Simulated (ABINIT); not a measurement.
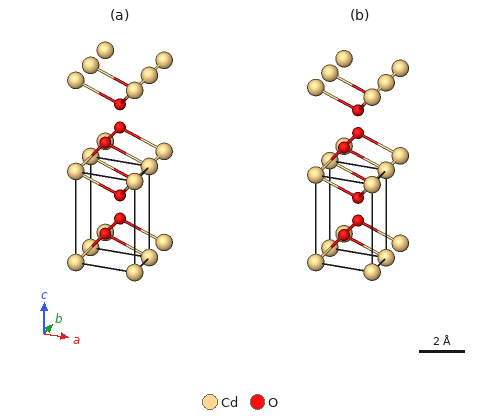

The structure of solid CdO$_{2}$ (set up in P-3m1) before (left) and after (right) a relaxation, at one scale.

The picture is a ball-and-stick view of the cell of the calculation, repeated 1 × 2 × 2 with one cell outlined, seen slightly off an axis.

The run lets cell and atoms move.

Theory: Kohn-Sham DFT of a periodic cell, PBEsol, PseudoDojo NC SR PBEsol v0.4.1 standard in ABINIT 10.8.3.

Input file:
```
# Pseudopotentials
pp_dirpath "./"
pseudos "Cd.upf, O.upf"

# Structure
acell 3.4762295762 3.4762295761 4.148076 Angstrom
rprim
     1.0000000000     0.0000000000     0.0000000000
    -0.5000000000     0.8660254038     0.0000000000
     0.0000000000     0.0000000000     1.0000000000
ntypat 2
znucl 48 8
natom 3
typat 1 2 2
chkprim 0
chksymtnons 0
tolsym 1.0e-6
xred
            0.0            0.0            0.0
            1/3            2/3   0.2442190000
            2/3            1/3   0.7557810000

# Plane-wave basis
ecut 51.0
ecutsm 0.5

# k points
kptopt 1
ngkpt 7 7 5
nshiftk 1
shiftk 0.0 0.0 0.0

# Exchange and correlation
ixc -116133

# Bands and occupations
nband 20
occopt 3
tsmear 0.05 eV

# SCF cycle
nstep 80
tolvrs 1.0e-12

# Output
iomode 3
prteig 0
prtebands 0
prtwf 0
prtden 0

# Relaxation
ionmov 2
optcell 2
ntime 50
tolmxf 2.0e-5
dilatmx 1.08
```

Command:
```bash
abinit run.abi > log 2>&1
```

Describe what moved and what it gained.

The run was cut off at its time limit before the relaxation converged, so the last structure is only a point on the way. After 2 geometry steps the energy has fallen by 0.167 eV per cell of the calculation. The largest force component goes from 0.3 to 0.5 eV/Å. Pressure: −10.41 GPa at the start and 1.82 GPa at the end. The largest moves relative to the cell, 0.008 Å, are those of O atoms. Cd stays in place. Cell: a = b 3.476 → 3.324 Å (−4.4 %), c 4.148 → 3.986 Å (−3.9 %). Volume −12.1 %. Among the contacts that change: Cd–O 2.248 → 2.148 Å. The space group stays P-3m1 (No. 164).

Limits of the set-up: without a dispersion correction the spacing of layers or molecules that only dispersion holds together is unreliable.

Timing: the PBEsol cell relaxation behind this (3 atoms in its input) was stopped at its time limit after 25 min of wall time on one thread of Intel Xeon at 2.5 GHz (Skylake/Cascade Lake). The host was shared, so the time is rough.
